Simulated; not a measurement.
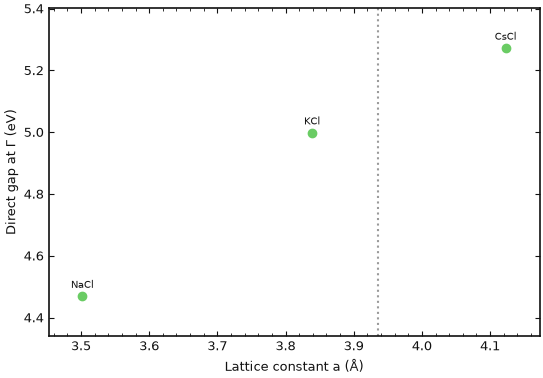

Direct gap at Γ, for four CsCl-type crystals against the lattice constant, each in its database cell. All by LAPW with PBE, without spin-orbit coupling, no moments; potentials: all-electron LAPW.

```
compound  a (Å)  k mesh  Γ (eV)  smallest gap found (eV)
    NaCl  3.502   8×8×8    4.47                     3.98
     KCl  3.839   4×4×4    5.00                     4.80
    CsCl  4.123   6×6×6    5.27                     5.27
```

Question: RbCl (a = 3.936 Å, dotted line) is left out. Estimate its value at Γ.

Answer: A straight line through the other values at Γ gives 5.06 eV. The run gives 5.06 eV at Γ, so the line is within 0.01 eV.

Question: How does the value at Γ change from Na to Cs?

Answer: NaCl 4.47, KCl 5.00, RbCl 5.06 and CsCl 5.27 eV: it rises by 0.80 eV overall, and KCl and RbCl lie too close to rank.

LDA, GGA and most meta-GGA functionals understate gaps. The usual form of NaCl is rocksalt. The usual form of KCl is rocksalt. The usual form of RbCl is rocksalt. CsCl: spin-orbit coupling is left out, which matters for Cs. The cells aren't all at rest for this functional, so they lie at different pressures. In NaCl, KCl and RbCl the smallest gap is indirect or lies off these points.

Run times: 4 timed runs behind this (inputs of 2 atoms) needed 4 to 8.9 s of wall time each, on one thread of Arm Neoverse V1 (where recorded). Some hosts were shared with other jobs. The program was a development build.
